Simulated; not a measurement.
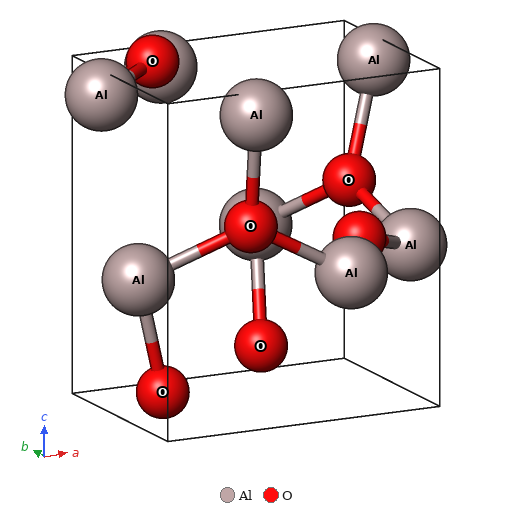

System: Al₂O₃, space group Cmc2_1 (No. 36). The picture shows the cell.

Starting cell:
```xyz
10
Lattice="4.8523 -2.7657 0.0000 4.8523 2.7657 0.0000 0.0000 0.0000 4.9411" Properties=species:S:1:pos:R:3 pbc="T T T"
Al    8.0758   -0.8870    4.6015
Al    1.6288   -0.8870    4.6015
Al    8.0758    0.8870    2.1309
Al    1.6288    0.8870    2.1309
O     4.8523   -1.5567    2.4264
O     7.5558   -0.6626    2.9008
O     2.1488   -0.6626    2.9008
O     7.5558    0.6626    0.4303
O     2.1488    0.6626    0.4303
O     4.8523    1.5567    4.8970
```

Method: Born effective charges by linear response at the zone centre, in units of the proton charge, Cartesian axes of the given cell; DFT, PBEsol, plane waves, PAW. Level: PBEsol, no spin polarisation.

```tsv
setting	value
periodic directions	3
potentials	PAW
wave cutoff	420 eV
k mesh	6×6×6
```

Predict the mean Born effective charge of each atom. The cases: Al 1; Al 2; Al 3; Al 4; O 1; O 2; O 3; O 4; O 5; O 6.

Al 1, Al 2, Al 3 and Al 4 share the largest size, 2.61 e, and the charges add up to 0.00 e. O 1 and O 6 are equally anisotropic; for O 1: its diagonal components run from −2.47 to −1.23 e.

| atom | mean Born effective charge (e) | Born charge xx (e) | Born charge zz (e) |
| --- | --- | --- | --- |
| Al 1 | 2.61 | 2.659 | 2.635 |
| Al 2 | 2.61 | 2.659 | 2.635 |
| Al 3 | 2.61 | 2.659 | 2.635 |
| Al 4 | 2.61 | 2.659 | 2.635 |
| O 1 | −1.67 | −2.474 | −1.287 |
| O 2 | −1.78 | −1.423 | −1.991 |
| O 3 | −1.78 | −1.423 | −1.991 |
| O 4 | −1.78 | −1.423 | −1.991 |
| O 5 | −1.78 | −1.423 | −1.991 |
| O 6 | −1.67 | −2.474 | −1.287 |

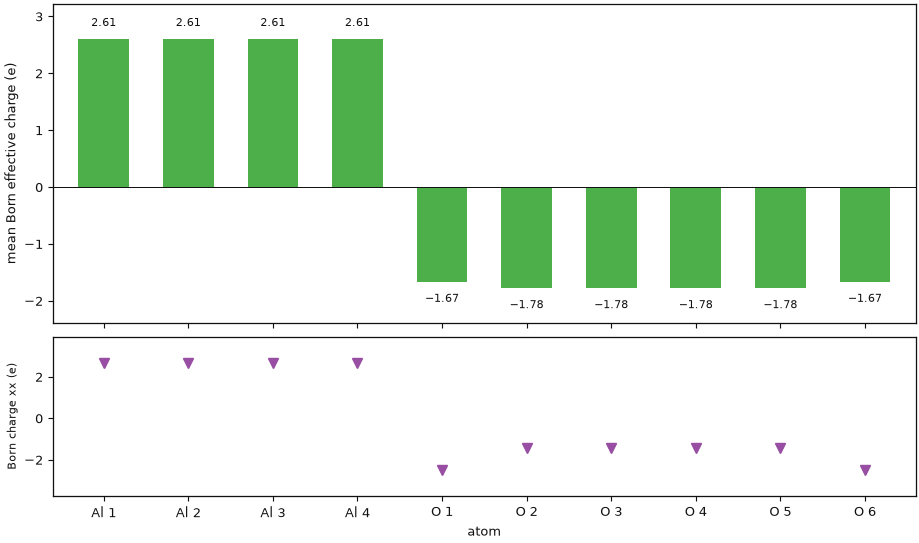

Run time: the PBEsol phonon run behind this needed 4.1 min on 4 threads of Arm Neoverse V1, with a peak memory of 2.1 GiB. The command was `dft run input.yaml --threads 4 --pin off --max-ram 6451MiB --backend cpu --events-out ev --progress --plain --runs-dir out`. The host was shared, and the program was a development build.
